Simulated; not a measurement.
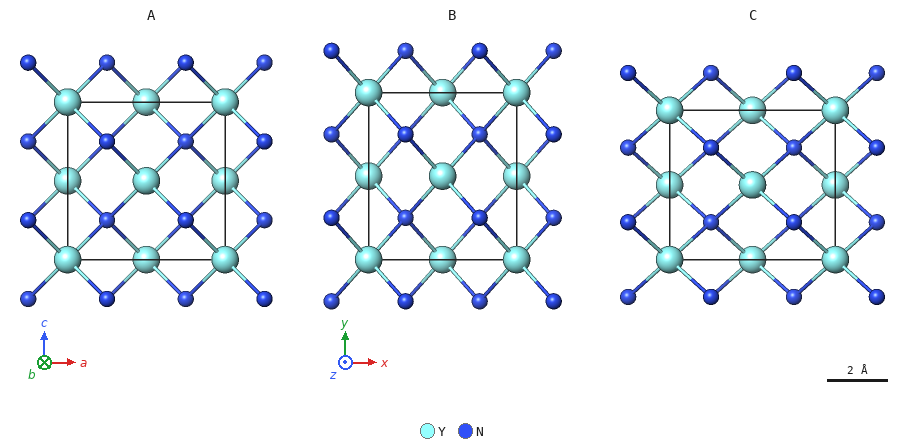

Energy scan for a crystal of YN (F-43m), in which the cell is strained along x and oppositely along y, with the atoms kept at their fractional coordinates. x, y and z are the Cartesian axes of the input. Style: ball-and-stick. Shown: the conventional cell (4 times the calculation's cell), along the b axis. Lengths and directions refer to the drawn axes.

Method: DFT PBE, scalar-relativistic, plane waves, PAW. Set-up: plane-wave cutoff 420 eV; k-point mesh 10 × 10 × 10; occupations gaussian; smearing width 0.05 eV; no spin polarisation. Energies (free energies at the smearing named) are counted from the cell as listed in its source, which wasn't relaxed.

Order these geometries by energy, lowest first.

Lowest first: A (the strain 0.00, 0.0 meV/atom), C (the strain 0.0525, 10.6 meV/atom), B (the strain −0.06, 13.9 meV/atom). Over the whole scan: the lowest computed point lies at the strain 0.00 (0.0 meV/atom). At the ends of the scan the energy is 13.9 meV/atom (−0.06) and 13.9 meV/atom (0.06). The unrelaxed reference is under a pressure of −1.1 GPa. The distortion takes the space group from F-43m to F222. At the strain −0.06 the cell of the drawing goes a 5.296 → 4.978 Å, c 5.296 → 5.614 Å.

Run times: 9 of the runs behind this (PBE single point; inputs of 2 atoms) took 2.1 to 7.1 s of wall time each (median 6.8 s), on one thread (processor not recorded). The program was a development build.
